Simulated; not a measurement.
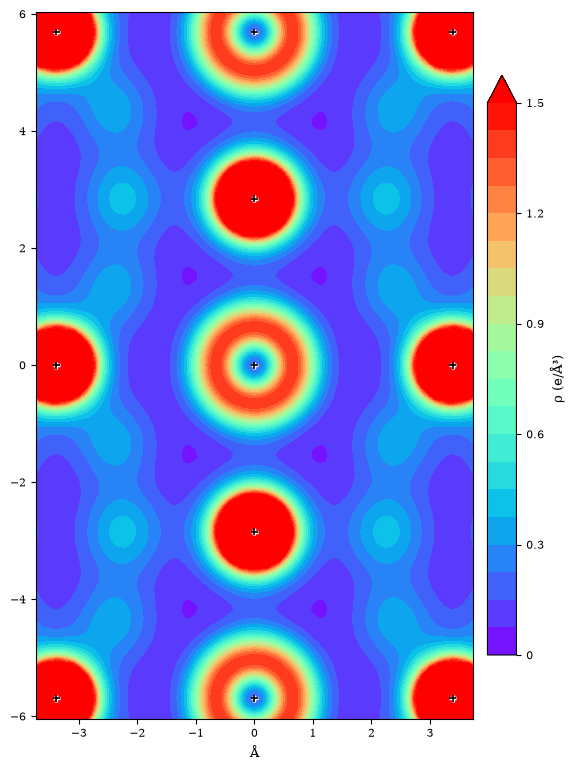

The valence electron density on a plane through atoms (crosses mark nuclei in the plane).

All numbers below come from DFT LDA, scalar-relativistic, plane waves, PAW.

Candidates:
A. BaLa$_{2}$ZnO$_{5}$, a = 6.77 Å, b = 6.77 Å, c = 11.38 Å, α = 90.00°, β = 90.00°, γ = 90.00°. Space group I4/mcm.
B. LaP$_{2}$Ru$_{2}$, a = 3.99 Å, b = 3.99 Å, c = 10.50 Å, α = 90.00°, β = 90.00°, γ = 90.00°. Space group I4/mmm; a structure from a database of computed crystals, not necessarily the ambient phase; computed without spin polarisation.

> Which candidate gave the map?

Candidate A: BaLa$_{2}$ZnO$_{5}$ on the (100) plane of the conventional cell, which holds Ba, Zn and O. Ba–O (2.85 Å): the density is about 0.2 e/Å³ at the midpoint.

Timing: of two timed runs behind this (inputs of 5 to 18 atoms), the shorter took 28 s of wall time and the longer 96 s, on 2 to 4 threads of AMD EPYC 7R32 (Zen 2) or AMD EPYC 9R45 (Zen 5). The hosts were shared, so the times are rough. The program was a development build.
